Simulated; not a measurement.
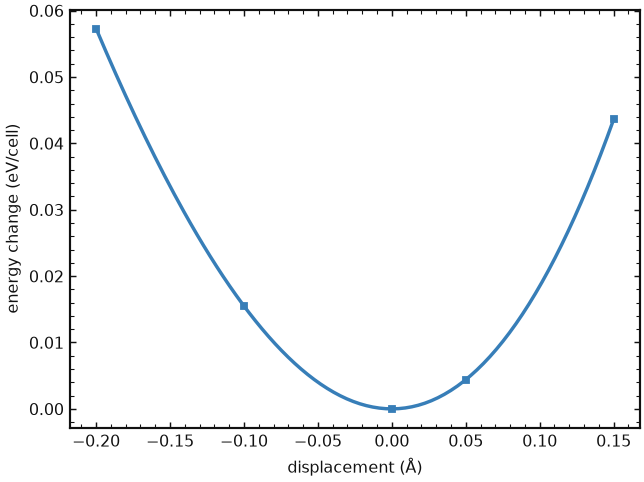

The plot gives the computed energy change against displacement for MgO, space group P-6m2 (No. 187).

The given structure:
```yaml
crystal:
  lattice:
    - [2.93802, 0.00000, 0.00000]
    - [-1.46901, 2.54440, 0.00000]
    - [0.00000, 0.00000, 2.67968]
  atoms:
    - { symbol: Mg, position: [0.00000, 0.00000, 0.00000] }
    - { symbol: O, position: [0.33333, 0.66667, 0.50000] }
```

Method: all atoms of one element of a crystal moved along a line, all else fixed, by plane-wave density functional theory with PAW datasets, free energies less that of the undisturbed cell, pressure positive in compression; scalar-relativistic. Level: r2SCAN, no spin polarisation.

- wave cutoff: 500 eV
- k mesh: 9×9×8
- occupations: Gaussian
- smearing width: 0.05 eV
- k shift: (0, 0, 0) (mesh steps)
- start: as given
- moved element: Mg
- direction: (0.7071, −0.7071, 0) (Cartesian unit vector)

From this curve and the settings, what does the calculation give for the force along the direction (sum over moved atoms), pressure and gap on the k mesh at the same points?

The force along the direction (sum over moved atoms) falls from 0.53 eV/Å at displacement −0.20 Å to −0.62 eV/Å at 0.15 Å, and changes sign near 0.00 Å. The pressure goes from −3.037 GPa at displacement −0.20 Å to −3.656 GPa at 0.15 Å, not monotonically, with a low of −5.215 GPa at 0.00 Å. The gap on the k mesh stays open and runs from 3.621 eV at displacement −0.20 Å to 3.702 eV at 0.15 Å, with its largest value, 3.785 eV, at 0.05 Å.

```json
{"displacement (Å)": "-0.20", "force along the direction (sum over moved atoms) (eV/Å)": "0.53", "pressure (GPa)": "-3.037", "gap on the k mesh (eV)": "3.621"}
{"displacement (Å)": "-0.10", "force along the direction (sum over moved atoms) (eV/Å)": "0.30", "pressure (GPa)": "-4.629", "gap on the k mesh (eV)": "3.759"}
{"displacement (Å)": "0.00", "force along the direction (sum over moved atoms) (eV/Å)": "0.00", "pressure (GPa)": "-5.215", "gap on the k mesh (eV)": "3.784"}
{"displacement (Å)": "0.05", "force along the direction (sum over moved atoms) (eV/Å)": "-0.18", "pressure (GPa)": "-5.052", "gap on the k mesh (eV)": "3.785"}
{"displacement (Å)": "0.15", "force along the direction (sum over moved atoms) (eV/Å)": "-0.62", "pressure (GPa)": "-3.656", "gap on the k mesh (eV)": "3.702"}
```

Limits of the calculation: odd k mesh can miss points on the zone edge; reference crystal is not relaxed.

Time and hardware: 5 of the runs behind this (r2SCAN single point; inputs of 2 atoms) took 4.7 to 11 s of wall time each (median 11 s), on one thread (processor not recorded). Launch command: `dft run input.yaml --threads 1 --pin off --max-ram 1228MiB --backend cpu --events-out ev --progress --plain --runs-dir out`. The program was a development build.
